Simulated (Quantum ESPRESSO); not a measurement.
System: hcp Ag, space group P6_3/mmc, 2 atoms in the cell.

Space group P6_3/mmc (No. 194). a = 2.930 Å, b = 2.930 Å, c = 4.790 Å, α = 90.00°, β = 90.00°, γ = 120.00°
```
atom  site  symmetry       x       y       z
  Ag    2c      -6m2  0.6667  0.3333  0.7500
```

Computed with Quantum ESPRESSO: PBEsol, PseudoDojo 0.4.1 SR PBEsol standard, no spin polarisation, no spin-orbit coupling, 10×10×6 k mesh, 1116 eV cutoff, Fermi-Dirac smearing of 0.05 eV.

What will the band structure look like? The path is Γ–M–K–Γ–A–L–H–A|L–M|K–H.

A metal: 2 bands cross the Fermi level along this path. Bands cross the Fermi level on Γ–M, K–Γ, A–L and H–A, and not on M–K, Γ–A, L–H, L–M and K–H. At L the nearest levels lie 2.77 eV below and 0.78 eV above the Fermi level.

The cell is at −6 GPa in this functional. This isn't the form of Ag at room conditions, which is fcc. Bands are joined in order of energy, so crossings between the computed points show as kinks or gaps.

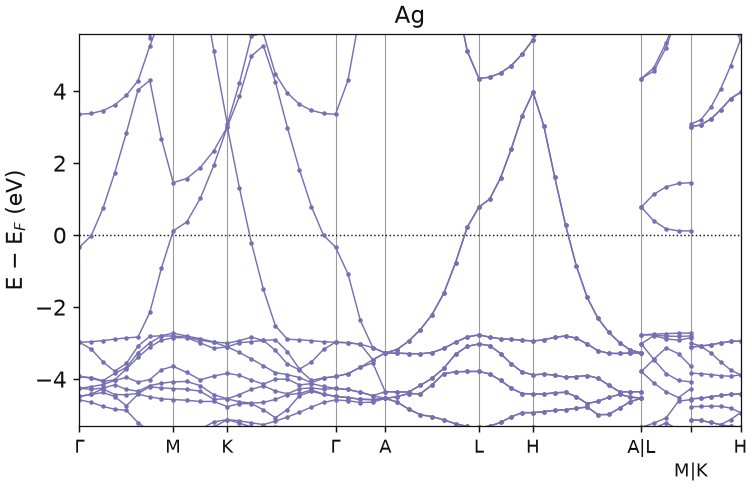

Band structure. Energies are counted from the Fermi level.

Cost: the PBEsol band structure behind this (2 atoms in its input) needed 36 s (wall time) on 2 MPI ranks of Arm Neoverse V2. The host was shared, so the time is rough. The version of Quantum ESPRESSO was 7.5.
